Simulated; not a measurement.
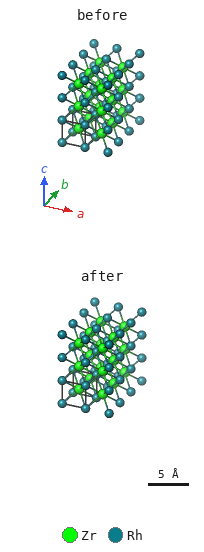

The structure of crystalline ZrRh (a generated structure, set up in Pm-3m) (coarse preliminary run) before (top) and after (bottom) a relaxation, at one scale.

The picture is a ball-and-stick view of the cell of the calculation, repeated 2 × 3 × 3 with one cell outlined, seen from a free direction.

Case: Ti → Zr on all its sites, cell and atoms relaxed.

Theory: DFT PBE, scalar-relativistic, plane waves, PAW.

Input file:
```yaml
crystal:
  lattice:
    - [3.2152202295, 0.0, 0.0]
    - [0.0, 3.2152202295, 0.0]
    - [0.0, 0.0, 3.2152202295]
  atoms:
    - { symbol: Zr, position: [0.5, 0.5, 0.5] }
    - { symbol: Rh, position: [0.0, 0.0, 0.0] }
basis:
  ecutwfc: 420
kpoints:
  mp_grid: { grid: [6, 6, 6] }
hamiltonian:
  xc: pbe
scf:
  occupations: { method: gaussian, width: 0.1 }
output:
  forces: true
  stress: true
  eigenvalues: true
relax:
  adjacent_minimum: "off"
  f_tol: 0.05
  max_steps: 60
  cell: { stress_tol: 0.5 }
```

Describe what moved and what it gained.

The atoms keep their places relative to the cell (all moves are under 0.005 Å). The volume changes by +8.0 %, with a = b = c 3.215 → 3.299 Å (+2.6 %). Among the contacts that change: Zr1–Zr1 3.215 → 3.299 Å, Zr1–Rh2 2.784 → 2.857 Å. The space group stays Pm-3m (No. 221). The energy falls by 0.118 eV per cell of the calculation in 3 accepted moves (4 points after the start). All forces vanish by symmetry, so only the cell relaxes. Pressure: 15.03 GPa at the start and −0.02 GPa at the end. The SCF was repeated once at an unchanged geometry on a basis and grid sized afresh for the cell, which shifted the energy by 1.1 meV per cell of the calculation at most.

Cost: the PBE cell relaxation behind this (2 atoms in its input) took 7.9 s of wall time on one thread (processor not recorded). The program was a development build.
